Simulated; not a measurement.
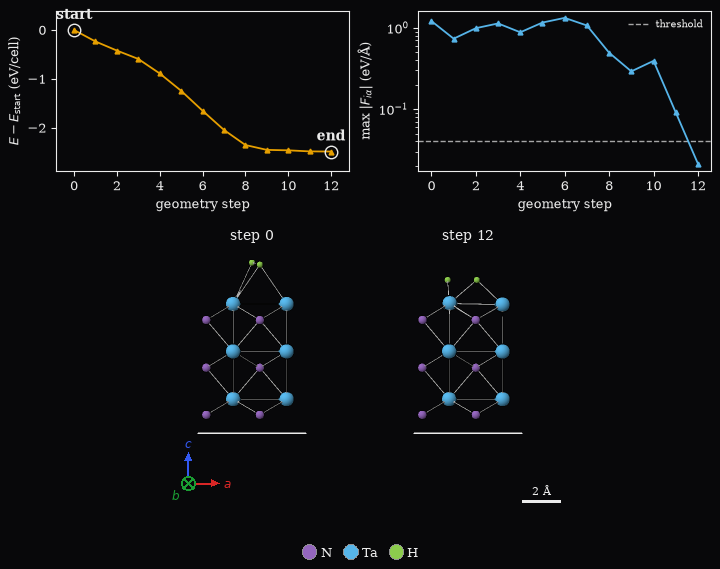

First and last geometry of a constrained relaxation of a slab of composition Ta6HN6 (cut from the P-6m2 phase), with the history of the run. The picture is a ball-and-stick view of the cell of the calculation, outlined in the plane, without the vacuum (origin shifted), seen along the b axis.

Case: 1 H2 a cell, tilted, over a hollow Ta-Ta site. The slab is the (1 0 0) face of TaN with H2 on it. 12 atoms are held fixed.

Computed with DFT PBE+D3(BJ), scalar-relativistic, plane waves, PAW. Settings: plane-wave cutoff 420 eV; k-point mesh 3 × 3 × 1; occupations gaussian; smearing width 0.1 eV; no spin polarisation; dipole correction; atoms relaxed in a fixed cell; force threshold 0.04 eV/Å; at most 100 steps.

Q: Did the run converge, and what did it change?

A: It converged. After 12 geometry steps the energy has fallen by 2.485 eV per cell of the calculation. Largest force component left free by the constraints: 1.2 eV/Å at the start, 0.021 eV/Å at the end. The atom that moves furthest is an H atom (1.68 Å at 57° to the normal (−c side)). By element the largest moves are H 1.68 Å, Ta 0.06 Å, N 0.02 Å. The lattice vectors keep their values. Some distances before and after: H–H 0.750 → 2.254 Å, H–Ta 3.369 → 1.916 Å, H–Ta 2.563 → 1.915 Å, H–Ta 2.522 → 1.933 Å. New near contacts form, among them: H–Ta (3.37 → 1.92 Å). Cost: 5 min on 4 threads of Arm Neoverse V2, on a shared host, peak memory 2.3 GiB.

Limits of the set-up: the periodic images lie only 5.8 Å apart, so the values are limited by the cell's size.
